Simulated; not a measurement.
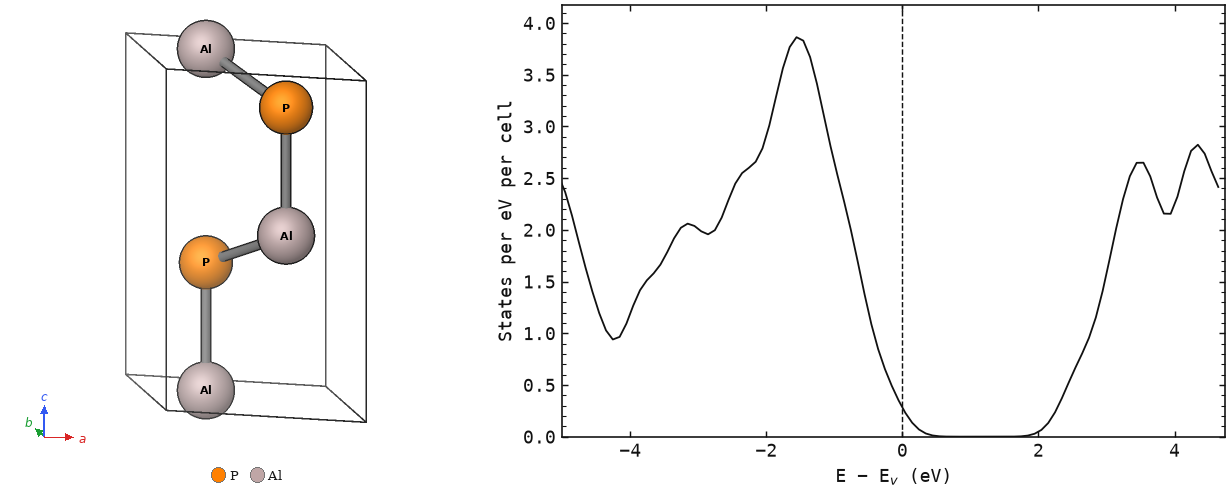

Density of states, beside the structure. Energies are counted from the top of the valence band. The DOS curve is built from the levels of the k mesh with Gaussians 0.55 eV wide, which also blur the band edges; ripples of that width can come from the mesh.

System: wurtzite AlP, space group P6_3mc (No. 186), 4 atoms in the cell.

```cif
data_structure
_symmetry_space_group_name_H-M 'P 1'
_symmetry_Int_Tables_number 1
_cell_length_a 3.8635
_cell_length_b 3.8635
_cell_length_c 6.3414
_cell_angle_alpha 90.000
_cell_angle_beta 90.000
_cell_angle_gamma 120.000
_cell_volume 81.97
loop_
_atom_site_label
_atom_site_type_symbol
_atom_site_fract_x
_atom_site_fract_y
_atom_site_fract_z
_atom_site_occupancy
P1 P 0.66667 0.33333 0.87493 1
P2 P 0.33333 0.66667 0.37493 1
Al1 Al 0.66667 0.33333 0.50007 1
Al2 Al 0.33333 0.66667 0.00007 1
```

Method: r2SCAN, all-electron LAPW, no spin polarisation, no spin-orbit coupling, 8×8×4 k mesh, Fermi-Dirac smearing of 0.05 eV.

> Metal or insulator, going by the density of states?

There is a gap; over the k points computed it is 2.30 eV (indirect; the smallest direct gap on the k mesh is 2.92 eV).

> Where is the tallest peak of the filled states in the window?

Within the window shown, the tallest peak of the filled states lies 1.6 eV under the valence-band top, at about 3.9 states per eV and cell.

LDA, GGA and most meta-GGA functionals understate gaps. The usual form of AlP is zincblende.

The r2SCAN band structure behind this (4 atoms in its input) took 22 s on 2 threads of Intel Xeon at 2.7 GHz. Launch command: `dft run input.yaml --threads 2 --pin off --max-ram 6144MiB --backend cpu --events-out ev --progress --plain --runs-dir out`. The host was shared, so the time is rough. The program was a development build.
